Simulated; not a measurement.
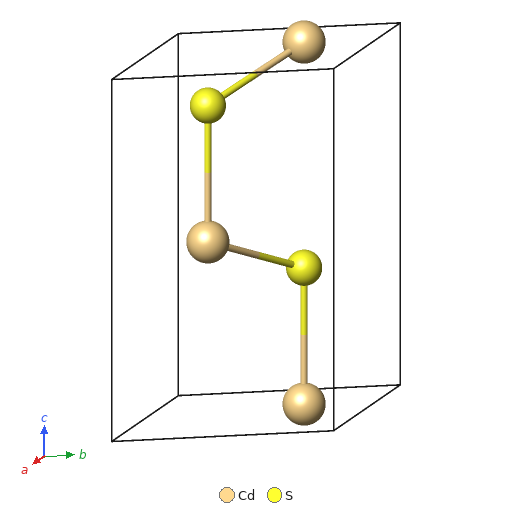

System: CdS, space group P6_3mc (No. 186). The picture shows the conventional cell.

Input file:
```
crystal:
  lattice:
    - [4.1244544826, 0.0, 0.0]
    - [-2.0622272413, 3.5718823587, 0.0]
    - [0.0, 0.0, 6.7081221885]
  atoms:
    - { symbol: Cd, position: [0.3333333333, 0.6666666667, -0.0007988238] }
    - { symbol: Cd, position: [0.6666666667, 0.3333333333, 0.4992011762] }
    - { symbol: S, position: [0.3333333333, 0.6666666667, 0.3757988238] }
    - { symbol: S, position: [0.6666666667, 0.3333333333, 0.8757988238] }
basis:
  ecutwfc: 420
kpoints:
  mp_grid: { grid: [6, 6, 4] }
hamiltonian:
  xc: pbesol
scf:
  occupations: { method: fixed }
output:
  eigenvalues: true
phonons:
  method: dfpt
  dielectric: true
  rigid_motions: translations
  raman: true
  eigenvectors: true
```

Run as:
```bash
dft run input.yaml --threads 1 --pin off --max-ram 4096MiB --backend cpu --events-out ev --progress --plain --runs-dir out
```

Calculation: harmonic phonon frequencies at the zone centre with atoms at rest in the given cell, without the long-range term of polar modes, the three translations left out, imaginary frequencies are negative; plane waves with PAW datasets, Γ-centred k mesh. Level: PBEsol, no spin polarisation.

wave cutoff 420 eV; k mesh 6×6×4; occupations fixed; pressure 0 GPa; phonon method linear response.

What does the calculation give for the zone-centre optical phonon frequencies (the three acoustic modes are left out)?

No frequency is imaginary, so the structure is stable to these displacements (zone-boundary modes weren't tested here). The highest mode lies at 295.3 cm⁻¹ (without the field of polar modes). The optical modes lie at 41.8 (×2), 132.9, 228.8, 236.2 (×2), 249.0 (×2), 295.3 cm⁻¹.

| frequency (cm⁻¹) |
| --- |
| 41.8 |
| 41.8 |
| 132.9 |
| 228.8 |
| 236.2 |
| 236.2 |
| 249.0 |
| 249.0 |
| 295.3 |

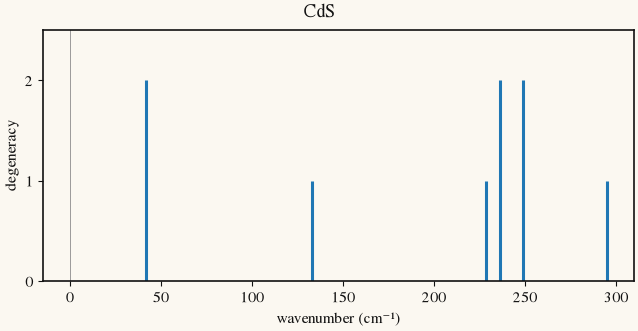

Caveats: response not fully shown to be converged on the k mesh.

The PBEsol phonon run behind this needed 29 min of wall time on one thread of Arm Neoverse V1, with a peak memory of 1.9 GiB. The host was shared, and the program was a development build.
